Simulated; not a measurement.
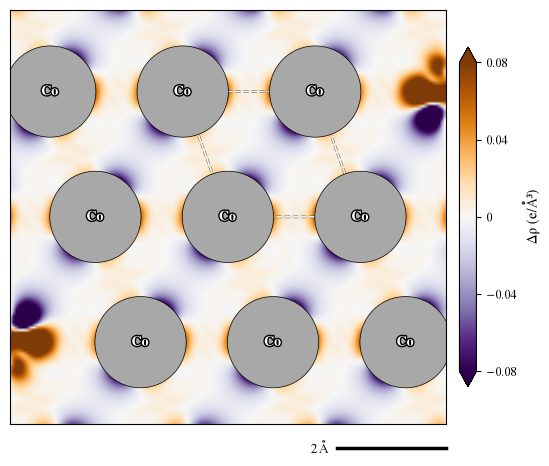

Co. Difference of the valence pseudo-densities of two functionals at the same geometry, on the (001) plane of the calculation cell: one of HSE06 and PBEsol less the other.

Space group P-1; a cell that goes back to a database of computed crystals (as listed there, or changed since), not necessarily the ambient phase; spin-polarised.

Both computed with an electronic-structure code (plane waves, PAW), on the same k-point mesh. Grey discs cover the atomic cores.

Which was subtracted from which, and what does the map show?

Answer. It is HSE06 less PBEsol. Against PBEsol, HSE06 gives less density around Co (−0.007 e/Å³ on average at 1.0 Å from the nucleus) and a change of +0.004 e/Å³ at the midpoint of Co–Co and +0.006 e/Å³ at the midpoint of Co–Co.

Of two timed runs behind this, the shorter needed 11 s of wall time and the longer 2 min, on 2 threads of Arm Neoverse V1. The hosts were shared, so the times are rough. The program was a development build.
